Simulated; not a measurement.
A series of calculations on BAs

## 1. Relaxation

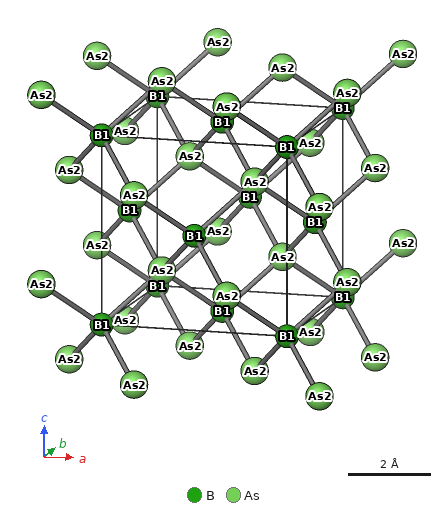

A crystal of BAs (set up in F-43m), before the relaxation. Style: ball-and-stick. Shown: the conventional cell (4 times the calculation's cell), slightly off an axis. Lengths and directions refer to the drawn axes.

Level of theory: DFT PBE, scalar-relativistic, plane waves, PAW.

Input
```yaml
crystal:
  lattice:
    - [0.0, 2.3885, 2.3885]
    - [2.3885, 0.0, 2.3885]
    - [2.3885, 2.3885, 0.0]
  atoms:
    - { symbol: B, position: [0.0, 0.0, 0.0] }
    - { symbol: As, position: [0.75, 0.75, 0.75] }
basis:
  ecutwfc: 420
kpoints:
  mp_grid: { grid: [10, 10, 10] }
hamiltonian:
  xc: pbe
scf:
  occupations: { method: gaussian, width: 0.02 }
output:
  forces: true
  stress: true
  eigenvalues: true
relax:
  adjacent_minimum: "off"
  f_tol: 0.005
  max_steps: 80
  cell: { stress_tol: 0.05 }
```

Launched with:
```bash
dft run input.yaml --threads 1 --pin off --max-ram 2560MiB --backend cpu --events-out ev --progress --plain --runs-dir out
```

What does the optimiser find from here?

After 2 accepted moves (3 points after the start) the energy has fallen by 2.4 meV per atom. All forces vanish by symmetry, so only the cell relaxes. The pressure goes from 2.77 to 0.04 GPa. At 1 point the geometry stayed and the basis and grid were re-selected for the new cell (energy shift of 0.2 meV per atom at most each time). The atoms keep their places relative to the cell (all moves are under 0.005 Å). The volume changes by +2.0 %, with a = b = c 4.777 → 4.809 Å (+0.7 %). Near-neighbour distances that change, for instance: B1–As2 2.069 → 2.082 Å. The space group stays F-43m (No. 216). The run took 5 s on 1 thread of Intel(R) Xeon(R) 6975P-C (Granite Rapids) (shared host), peak memory 0.37 GiB.

## 2. Relaxation

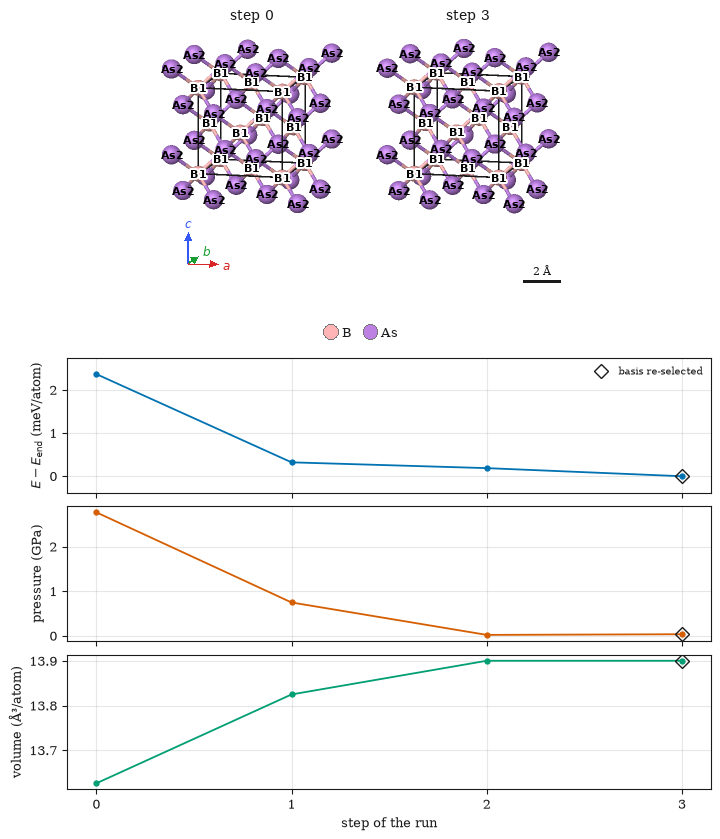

First and last geometry of a relaxation of crystalline BAs (set up in F-43m), with the history of the run. The picture is a ball-and-stick view of the conventional cell (4 times the calculation's cell), seen slightly off an axis. Lengths and directions refer to the drawn axes.

Computed with DFT PBE, scalar-relativistic, plane waves, PAW; settings changed.

Input file:
```yaml
crystal:
  lattice:
    - [0.0, 2.3885, 2.3885]
    - [2.3885, 0.0, 2.3885]
    - [2.3885, 2.3885, 0.0]
  atoms:
    - { symbol: B, position: [0.0, 0.0, 0.0] }
    - { symbol: As, position: [0.75, 0.75, 0.75] }
basis:
  ecutwfc: 420
kpoints:
  mp_grid: { grid: [15, 15, 15] }
hamiltonian:
  xc: pbe
scf:
  occupations: { method: gaussian, width: 0.02 }
output:
  forces: true
  eigenvalues: true
  stress: true
relax:
  adjacent_minimum: "off"
  f_tol: 0.005
  max_steps: 80
  cell: { stress_tol: 0.05 }
```

Run as
```bash
dft run input.yaml --threads 1 --pin off --max-ram 2560MiB --backend cpu --events-out ev --progress --plain --runs-dir out
```

Read the history and describe the run.

It converged. No atom moves by more than 0.005 Å relative to the cell. The drawn cell changes as follows: a = b = c 4.777 → 4.809 Å (+0.7 %); the volume changes by +2.0 %. Some distances before and after: B1–As2 2.069 → 2.082 Å. The space group stays F-43m (No. 216). The energy falls by 2.4 meV per atom in 2 accepted moves (3 points after the start). All forces vanish by symmetry, so only the cell relaxes. Pressure: 2.77 GPa at the start and 0.04 GPa at the end. At 1 point the geometry stayed and the basis and grid were re-selected for the new cell (energy shift of 0.2 meV per atom at most each time).

## 3. Scan

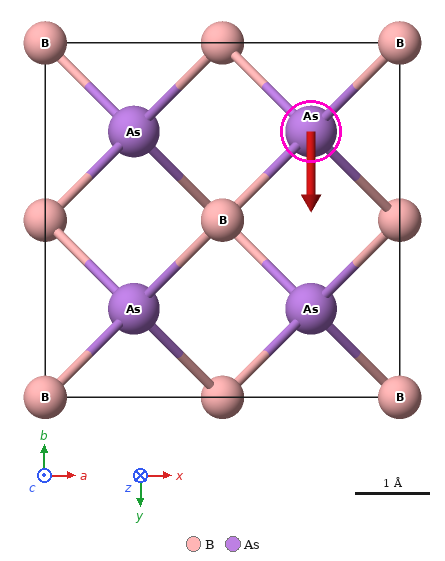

Solid BAs (F-43m): As5 (one in each cell of 8 atoms) is moved along Cartesian [0 1 0], all else fixed. The picture shows the reference cell. The red arrows give the direction of positive displacement. The ringed atoms are those of the scanned coordinate. A ball-and-stick model of the cell of the calculation, seen along the c axis.

The calculation used an electronic-structure code, DFT PBE, scalar-relativistic, plane waves, PAW. Settings: plane-wave cutoff 420 eV; k-point mesh 6 × 6 × 6; occupations gaussian; smearing width 0.05 eV; no spin polarisation. Energies (free energies at the smearing named) are counted from the relaxed crystal.

```xyz
8
Lattice="4.8088 0.0000 0.0000 0.0000 -4.8088 0.0000 0.0000 0.0000 -4.8088" Properties=species:S:1:pos:R:3 pbc="T T T"
B     0.0000    0.0000    0.0000
B     2.4044   -2.4044    0.0000
B     2.4044    0.0000   -2.4044
B     0.0000   -2.4044   -2.4044
As    3.6066   -3.6066   -3.6066
As    1.2022   -1.2022   -3.6066
As    1.2022   -3.6066   -1.2022
As    3.6066   -1.2022   -1.2022
```

> What energies does the calculation give (the displacement: −0.10, −0.08, −0.06, −0.04, −0.02, 0.00, 0.02, 0.03, 0.04, 0.05, 0.06, 0.07, 0.08, 0.09, 0.10 Å)?

```csv
displacement (Å),ΔE (meV/cell)
−0.10,94.9
−0.08,60.8
−0.06,34.2
−0.04,15.2
−0.02,3.8
0.00,0.0
0.02,3.8
0.03,8.6
0.04,15.2
0.05,23.8
0.06,34.2
0.07,46.6
0.08,60.8
0.09,76.9
0.10,94.9
```

Points that are alike by symmetry were computed once.

Of the computed points the lowest is at the displacement 0.00 Å, 0.0 meV/cell. The end points stand at 94.9 meV/cell (−0.10 Å) and 94.9 meV/cell (0.10 Å). A fit over the points gives a curvature at zero of about 19 eV/Å². The well is symmetric. At the highest point the shortest interatomic distance is 2.03 Å, against 2.08 Å in the reference. The distortion takes the space group from F-43m to Cmm2.

As a plot (hollow markers are points alike by symmetry):

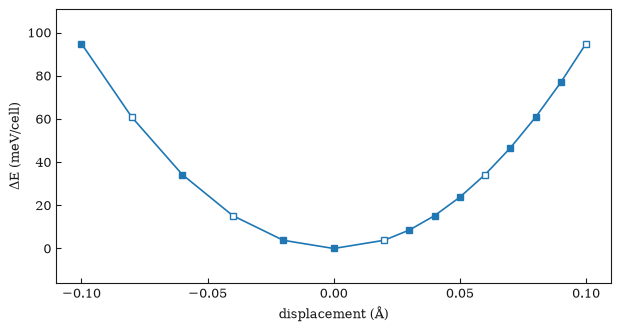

## 4. Scan

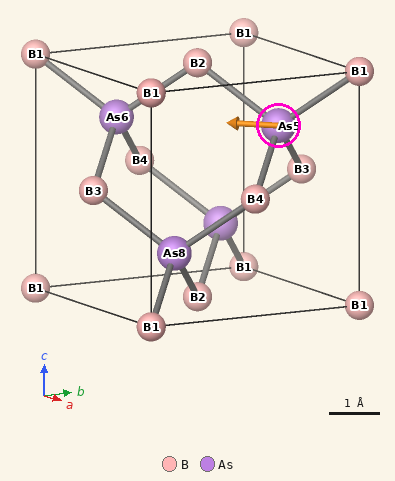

A scan of crystalline BAs (F-43m): As5 (one in each cell of 8 atoms) is moved towards the nearest copy of atom 6 (As) at 3.400 Å, all else fixed. The picture shows the reference cell. The orange arrows give the direction of positive displacement. The ringed atoms are those of the scanned coordinate. The picture is a ball-and-stick view of the cell of the calculation, seen from a free direction.

Theory: DFT PBE, scalar-relativistic, plane waves, PAW. Settings: plane-wave cutoff 420 eV; k-point mesh 6 × 6 × 6; occupations gaussian; smearing width 0.05 eV; no spin polarisation. Energies (free energies at the smearing named) are counted from the relaxed crystal.

The input:
```yaml
crystal:
  lattice:
    - [4.8088223222, 0.0, 0.0]
    - [0.0, -4.8088223222, 0.0]
    - [0.0, 0.0, -4.8088223222]
  atoms:
    - { symbol: B, position: [0.0, 0.0, 0.0] }
    - { symbol: B, position: [0.5, 0.5, 0.0] }
    - { symbol: B, position: [0.5, 0.0, 0.5] }
    - { symbol: B, position: [0.0, 0.5, 0.5] }
    - { symbol: As, position: [0.75, 0.75, 0.75] }
    - { symbol: As, position: [0.25, 0.25, 0.75] }
    - { symbol: As, position: [0.25, 0.75, 0.25] }
    - { symbol: As, position: [0.75, 0.25, 0.25] }
basis:
  ecutwfc: 420
kpoints:
  mp_grid: { grid: [6, 6, 6] }
hamiltonian:
  xc: pbe
scf:
  occupations: { method: gaussian, width: 0.05 }
output:
  forces: true
  stress: true
  eigenvalues: true
```

Launched with:
```bash
dft run input.yaml --threads 1 --pin off --max-ram 2560MiB --backend cpu --events-out ev --progress --plain --runs-dir out
```

Question: Predict the energy profile (the displacement: −0.450, −0.360, −0.270, −0.180, −0.090, 0.000, 0.090, 0.135, 0.180, 0.225, 0.270, 0.315, 0.360, 0.405, 0.450 Å).

Answer:
```
displacement (Å)  ΔE (eV/cell)
          −0.450          2.00
          −0.360          1.27
          −0.270          0.70
          −0.180          0.31
          −0.090          0.08
           0.000          0.00
           0.090          0.08
           0.135          0.17
           0.180          0.31
           0.225          0.49
           0.270          0.70
           0.315          0.96
           0.360          1.27
           0.405          1.61
           0.450          2.00
```

Points that are alike by symmetry were computed once.

The lowest computed point lies at the displacement 0.00 Å (0.00 eV/cell). The end points stand at 2.00 eV/cell (−0.45 Å) and 2.00 eV/cell (0.45 Å). A fit over the points gives a curvature at zero of about 19 eV/Å². The well is symmetric. At the highest point the shortest interatomic distance is 1.73 Å, against 2.08 Å in the reference. The distortion takes the space group from F-43m to Cm.
